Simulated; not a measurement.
TiAl3

```cif
data_structure
_symmetry_space_group_name_H-M 'P 1'
_symmetry_Int_Tables_number 1
_cell_length_a 5.7205
_cell_length_b 5.7205
_cell_length_c 6.5157
_cell_angle_alpha 90.000
_cell_angle_beta 90.000
_cell_angle_gamma 120.000
_cell_volume 184.66
loop_
_atom_site_label
_atom_site_type_symbol
_atom_site_fract_x
_atom_site_fract_y
_atom_site_fract_z
_atom_site_occupancy
Ti1 Ti 0.00000 0.00000 0.00000 1
Ti2 Ti 0.66667 0.33333 0.33333 1
Ti3 Ti 0.33333 0.66667 0.66667 1
Al1 Al 0.50000 0.00000 0.00000 1
Al2 Al 0.16667 0.33333 0.33333 1
Al3 Al 0.83333 0.66667 0.66667 1
Al4 Al 0.50000 0.50000 0.00000 1
Al5 Al 0.16667 0.83333 0.33333 1
Al6 Al 0.83333 0.16667 0.66667 1
Al7 Al 0.00000 0.50000 0.00000 1
Al8 Al 0.66667 0.83333 0.33333 1
Al9 Al 0.33333 0.16667 0.66667 1
```

Space group R-3m; a cell that goes back to a database of computed crystals (as listed there, or changed since), not necessarily the ambient phase; computed without spin polarisation.

All numbers below come from DFT PBEsol, scalar-relativistic, plane waves, PAW.

Core electrons are frozen (PAW), and the valence fields are smoothed inside the atomic spheres.

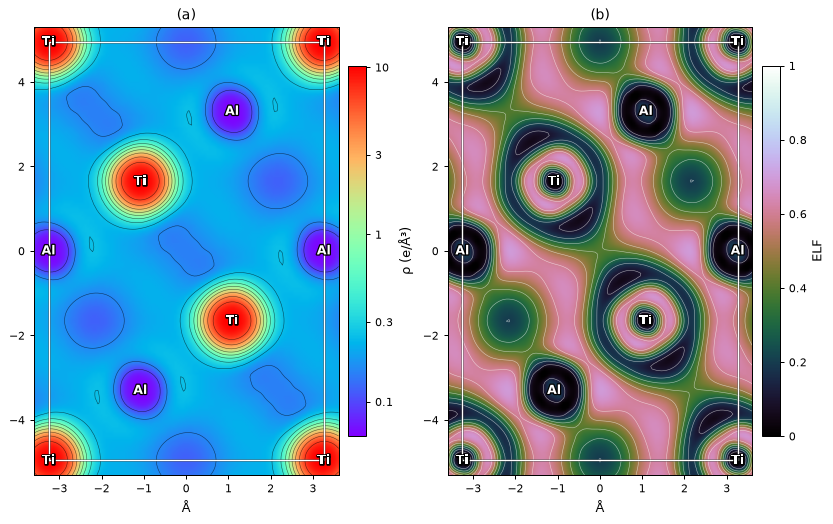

Figure 1. (a) valence charge density (pseudo); (b) ELF on the (110) plane of the conventional cell.

### Describe what can be read from this map.

The plane passes through Ti and Al nuclei.
Ti–Al (2.73 Å): the density is about 0.24 e/Å³ at the midpoint; the ELF is about 0.40 at the midpoint.
Between the atoms the lowest density in this plane is 0.12 e/Å³.
The features right at Ti lie inside the PAW spheres, where the map follows smoothed inner orbitals and isn't to be read closely.

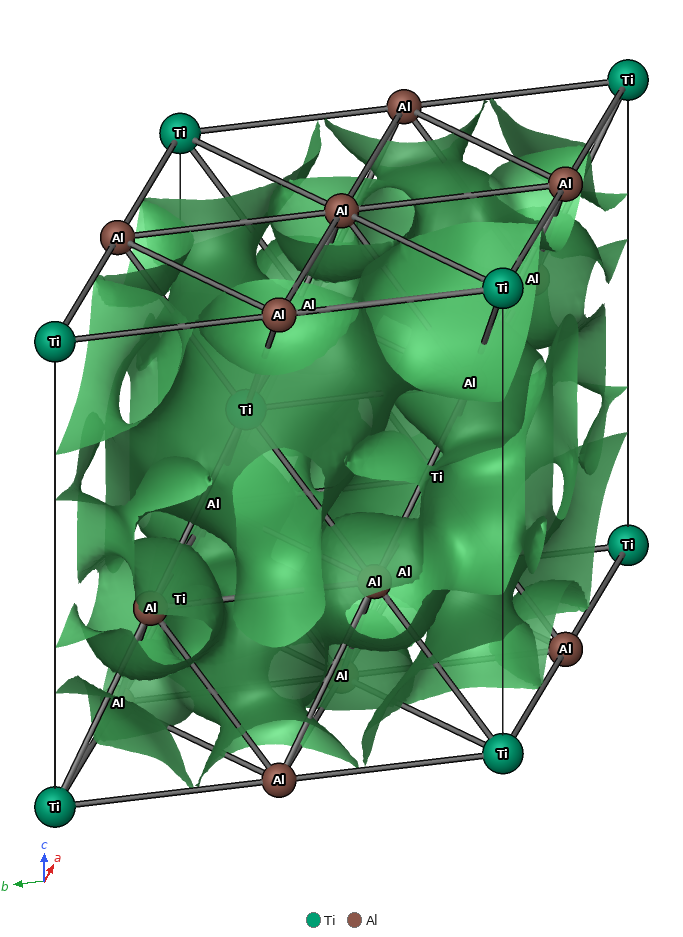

Figure 2. Isosurface of the ELF at 0.55 (green), seen at an oblique angle. Only the valence region is drawn (cores and ρ < 0.01 e/Å³ removed). Sticks mark near contacts.

### What do the ELF domains correspond to?

At this value the surface marks out one network that runs through the whole crystal, counted in one cell of 12 atoms. Any copies at cell faces, edges or corners count once.


 Al–Al (2.73 Å): the ELF peaks at about 0.70 between the atoms.

### Does the calculation make it a metal, or give it a gap?

It is metallic or semimetallic at this level of theory: no gap opens.

Time and hardware: the PBEsol single point behind this (4 atoms in its input) needed 8.8 s on one thread of Intel Xeon 6975P-C (Granite Rapids), with a peak memory of 0.53 GiB. The command was `dft run input.yaml --threads 1 --pin off --max-ram 2560MiB --backend cpu --events-out ev --progress --plain --runs-dir out`. The host was shared, so the time is rough. The program was a development build.
